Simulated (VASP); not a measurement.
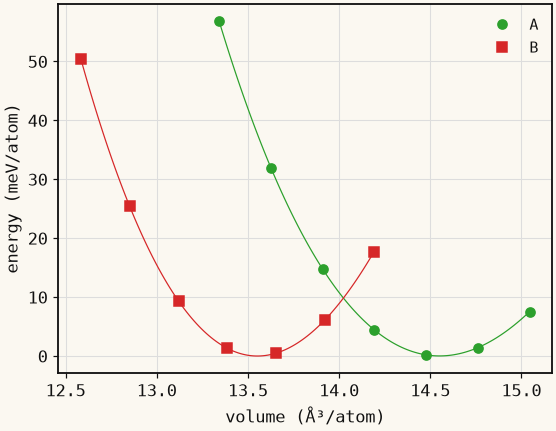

The figure compares two calculations of the energy against volume, each curve from its own zero. The first is for AlPd, space group Pm-3m (No. 221).

The cell holds 2 atoms.

Calculation (VASP 6.6.1): plane-wave DFT, no spin polarisation; energies at scaled volumes of the given cell, shape and fractions fixed, counted from the fit's minimum, third-order Birch-Murnaghan fit. Level: PBE.

k mesh 9×9×9; occupations Fermi–Dirac; smearing width 0.05 eV; potentials VASP PAW PBE potentials, recommended; wave cutoff 520 eV.

In the second, Pd is replaced by Ru on all its sites, which gives AlRu in the same structure.

Question: Which of A and B is the second calculation, and what did the change do?

Answer: B. The equilibrium volume falls from 14.55 to 13.55 Å³/atom (−6.9 %) and the bulk modulus rises from 153 to 204 GPa (+33 %).

V0 and the bulk modulus come from third-order Birch–Murnaghan fits.

Time and hardware: 16 timed runs behind this (inputs of 2 atoms) needed 6.3 to 50 s of wall time each (median 7 s), on one MPI rank of Intel Xeon 6975P-C (Granite Rapids) or Intel Xeon Platinum 8559C (Emerald Rapids). The hosts were shared, so the times are rough.
